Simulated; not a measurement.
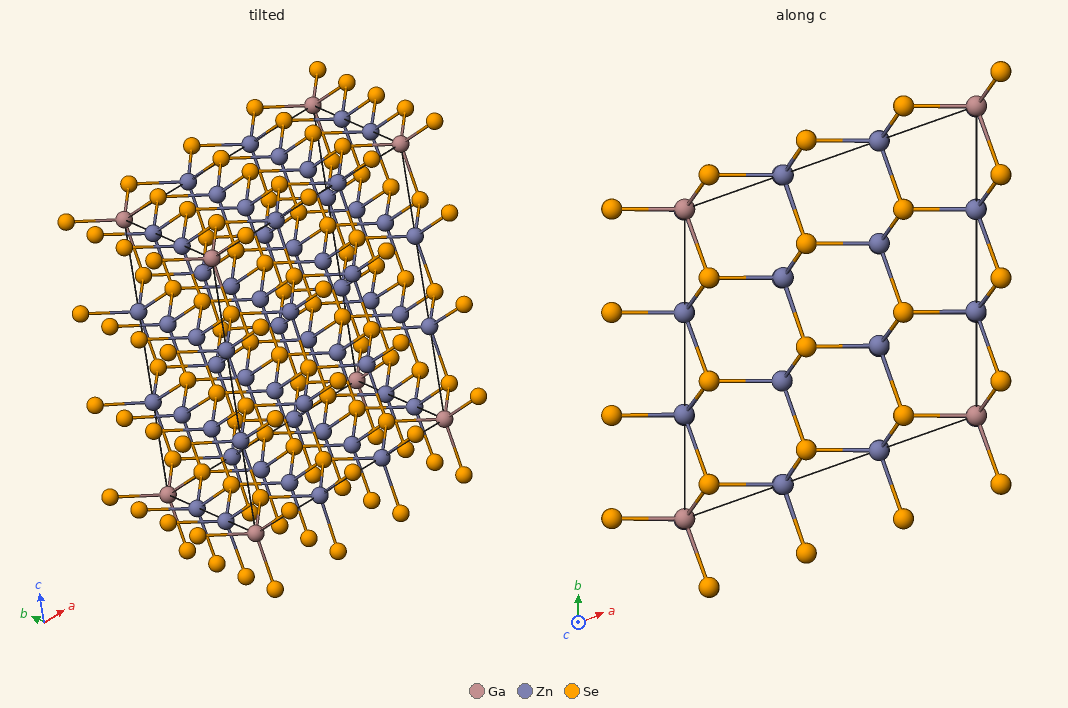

The crystal in a ball-and-stick representation, seen slightly off an axis and along the c axis. Lines trace the edges of the simulation cell. Some atoms of the next cells are drawn as well.

The composition is Zn₂₆GaSe₂₇.

### What is Ga bonded to?

Each Ga has four Se in a tetrahedral arrangement.

### What is the coordination of Zn?

Four Se in a tetrahedral arrangement.

### Is the bonded network molecular, chain-like, layered or three-dimensional?

The bonds build a three-dimensional framework.

The model was built from a structure as deposited in the Crystallography Open Database, repeated into a supercell with a point defect put in. The atoms were relaxed in a fixed cell with the program, DFT, PBE, plane-wave PAW, scalar-relativistic, frozen cores.

The run behind this (54 atoms in its input) took 2.5 min on 4 threads of Intel Xeon 6975P-C (Granite Rapids), with a peak memory of 5.6 GiB. The host was shared, so the time is rough. The program was a development build.
